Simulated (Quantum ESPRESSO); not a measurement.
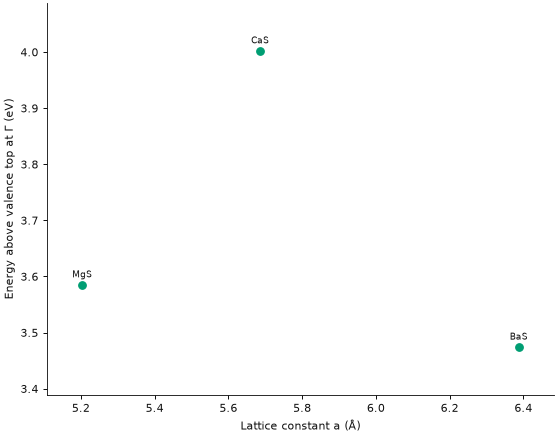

Lowest conduction level at Γ, counted from the valence-band top at Γ, for three rocksalt crystals against the lattice constant, each in its database cell. All by Quantum ESPRESSO with PBEsol, without spin-orbit coupling, no moments; potentials: SG15 PBE 1.2 (MgS); GBRV 1.5 PBEsol (CaS and BaS).

Q: How does the value at Γ change from Mg to Ba?

A: MgS 3.58, CaS 4.00 and BaS 3.47 eV: it doesn't move in one direction down the group.

| compound | a (Å) | k mesh | Γ (eV) | smallest gap found (eV) |
| --- | --- | --- | --- | --- |
| MgS | 5.203 | 6×6×6 | 3.58 | 2.71 |
| CaS | 5.686 | 8×8×8 | 4.00 | 2.23 |
| BaS | 6.388 | 7×7×7 | 3.47 | 2.06 |

LDA, GGA and most meta-GGA functionals understate gaps. MgS: the potentials were made for another functional. BaS: spin-orbit coupling is left out, which matters for Ba. The cells aren't all at rest for this functional, so they lie at different pressures. In MgS, CaS and BaS the smallest gap lies off the points plotted.

Wall time of the runs with 2 atoms in the input: PBEsol single point (2 runs), 2.5 to 13 s each on 2 to 4 MPI ranks; PBEsol band structure, 36 s on 2 MPI ranks. They ran on Arm Neoverse V2 or Intel Xeon 6975P-C (Granite Rapids). Each time covers all that its run computed. The hosts were shared with other jobs. Quantum ESPRESSO was version 7.5.
